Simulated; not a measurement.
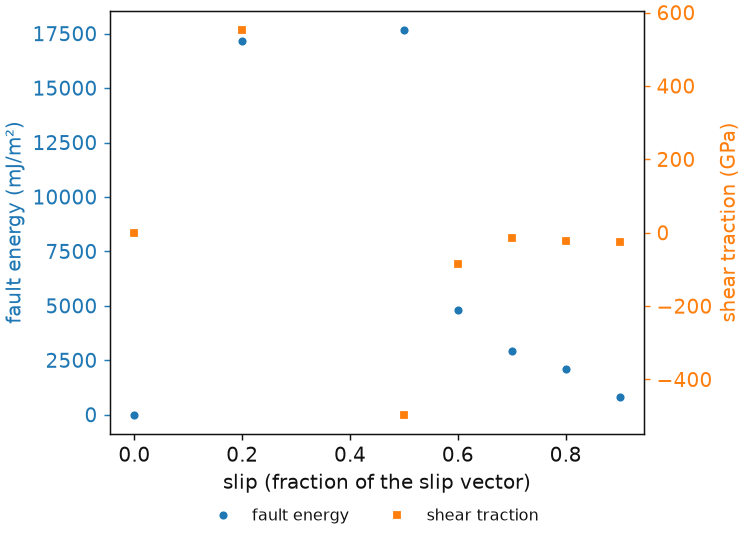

Plotted: fault energy and shear traction against slip for Ga₂O₃, space group R-3c (No. 167).

Starting cell:
```xyz
20
Lattice="-2.5287 -4.3799 0.0000 2.5287 -4.3799 0.0000 0.0000 2.9199 9.0821" Properties=species:S:1:pos:R:3 pbc="T T T"
Ga    0.0000   -0.2318    4.1269
Ga    0.0000   -3.1518    8.6680
Ga    0.0000   -0.2318    1.2424
Ga    0.0000   -3.1518    5.7834
Ga    0.0000   -0.2318    8.0540
Ga    0.0000   -6.0717    3.5129
Ga    0.0000   -3.1518    1.8564
Ga    0.0000   -6.0717    6.3974
O     1.5333   -3.1518    7.2257
O    -0.9954   -4.6117    2.6847
O    -0.7666   -1.8239    7.2257
O     1.7621   -3.2839    2.6847
O    -0.7666   -4.4796    7.2257
O    -0.7666   -1.5597    2.6847
O     0.9954   -1.6918    4.9552
O    -1.5333   -3.1518    0.4141
O    -1.7621   -3.0197    4.9552
O     0.7666   -4.4796    0.4141
O     0.7666   -4.7438    4.9552
O     0.7666   -1.8239    0.4141
```

Computed with an electronic-structure code: rigid slide of a crystal across a plane by tilting cell vector c, one fault a cell, unrelaxed, by plane-wave density functional theory with PAW datasets, free energies less that of the undisturbed cell; scalar-relativistic. Level: PBE, no spin polarisation.

wave cutoff 420 eV; k mesh 6×6×3; occupations Gaussian; smearing width 0.05 eV; k shift (0, 0, 0) (mesh steps); start relaxed; height of the cut 0 (fraction of cell vector c); slip vector (1, 0) (multiples of cell vectors a and b).

The point at slip 0.1 is left out of the plot. What does the calculation give there?

| slip (fraction of the slip vector) | fault energy (mJ/m²) | shear traction (GPa) |
| --- | --- | --- |
| 0.1 | 2068.0 | 110 |

Caveats: atoms far too close at some points of the scan; odd k mesh can miss points on the zone edge.

Timing: 8 of the runs behind this (PBE single point; inputs of 20 atoms) took 14 to 66 s of wall time each (median 46 s), on 2 threads of Intel Xeon Platinum 8375C (Ice Lake). Launch command: `dft run input.yaml --threads 2 --pin off --max-ram 5120MiB --backend cpu --events-out ev --progress --plain --runs-dir out`. The hosts were shared with other jobs. The program was a development build.
